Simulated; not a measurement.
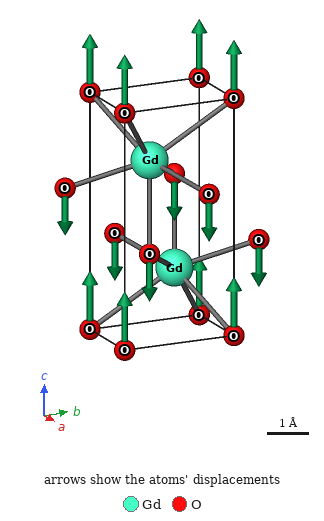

One vibrational mode of a crystal of Gd2O3 at the zone centre. The green arrows are the displacements of the atoms (eigenvector over the root of the mass), of arbitrary overall length and sign. A ball-and-stick model of the cell of the calculation, seen slightly off an axis.

The calculation used DFT PBE, scalar-relativistic, plane waves, PAW. (plane-wave cutoff 420 eV; k-point mesh 6 × 6 × 4; occupations gaussian; smearing width 0.02 eV; collinear spin)

Frequencies are those without the non-analytic (LO–TO) term.

### What mode is this, and where does it lie in the spectrum?

This is the A₂u mode at 452 cm⁻¹, the highest optical level, infrared-active by symmetry. The Gd atoms hardly move; the O (1a) sublattice moves against the O (2d) sublattice, along c; it stretches the Gd–O bonds (2.36 Å); the kinetic energy is shared as O 99 %, Gd 1 %. Its infrared intensity is 1.5 (D/Å)²/amu.

Cost: the PBE phonon run behind this took 6.1 min of wall time on one thread of AMD EPYC 9R45 (Zen 5), with a peak memory of 1.7 GiB. The host was shared with other jobs. The program was a development build.
